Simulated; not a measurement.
The structure in question:

```yaml
crystal:
  lattice:
    - [4.11816, -4.11907, 0.00000]
    - [4.11816, 4.11907, -0.00140]
    - [-0.00100, -0.00100, 5.85210]
  atoms:
    - { symbol: Sn, position: [0.50000, 0.00000, 0.00000] }
    - { symbol: Sn, position: [0.00000, 0.50000, 0.00000] }
    - { symbol: Sn, position: [0.00000, 0.00000, 0.50000] }
    - { symbol: S, position: [0.00000, 0.00000, 0.00000] }
    - { symbol: Sn, position: [0.50000, 0.50000, 0.50000] }
    - { symbol: S, position: [0.50000, 0.50000, 0.00000] }
    - { symbol: S, position: [0.50000, 0.00000, 0.50000] }
    - { symbol: S, position: [0.00000, 0.50000, 0.50000] }
```

**Before looking at a picture, describe the arrangement of atoms.**

Formula: SnS. Strictly the space group is I4/mmm (No. 139, within 0.01 Å). It is a distorted form of a face-centred cubic structure, space group Fm-3m (No. 225) within 0.25 Å: rock salt (NaCl type). With Z = 4, the cell contains 4 Sn, 4 S. Sn is linked to six S in an octahedral arrangement at 2.91 to 2.93 Å. Each S has six Sn in an octahedral arrangement at 2.91 to 2.93 Å. The bonds build a three-dimensional framework.

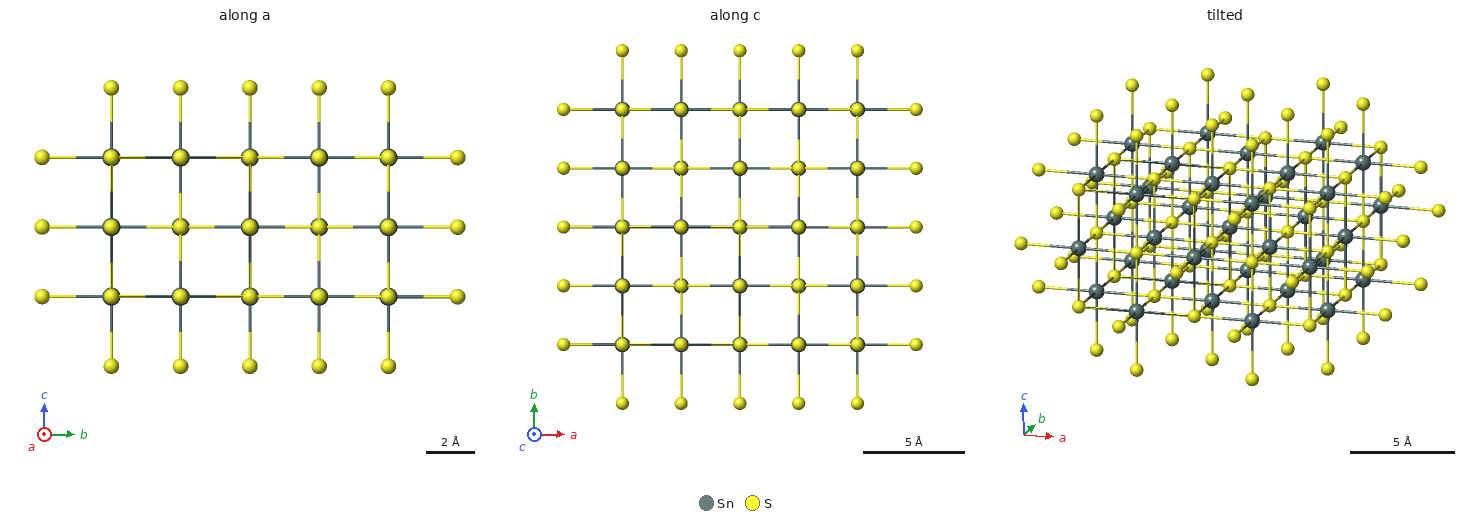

Ball-and-stick representation of a periodic structure, projected along the a axis, along the c axis and slightly off an axis. The drawing covers 2×2×1 cells, and the solid lines enclose one drawn cell (a repeat of the simulation cell). Some atoms of the next cells are drawn as well. Colours: tin teal, sulfur yellow.

The cell started as a structure based on an entry of the Crystallography Open Database. The cell was then strained or its atoms displaced on purpose. The program was used for an electronic-structure calculation on it.

Time and hardware: the PBE single point behind this (2 atoms in its input) needed 30 s of wall time on 4 threads of Intel Xeon at 2.5 GHz (Skylake/Cascade Lake), with a peak memory of 0.61 GiB. Launch command: `dft run input.yaml --threads 4 --pin off --max-ram 10240MiB --backend cpu --events-out ev --progress --plain --runs-dir out`. The host was shared, and the program was a development build.
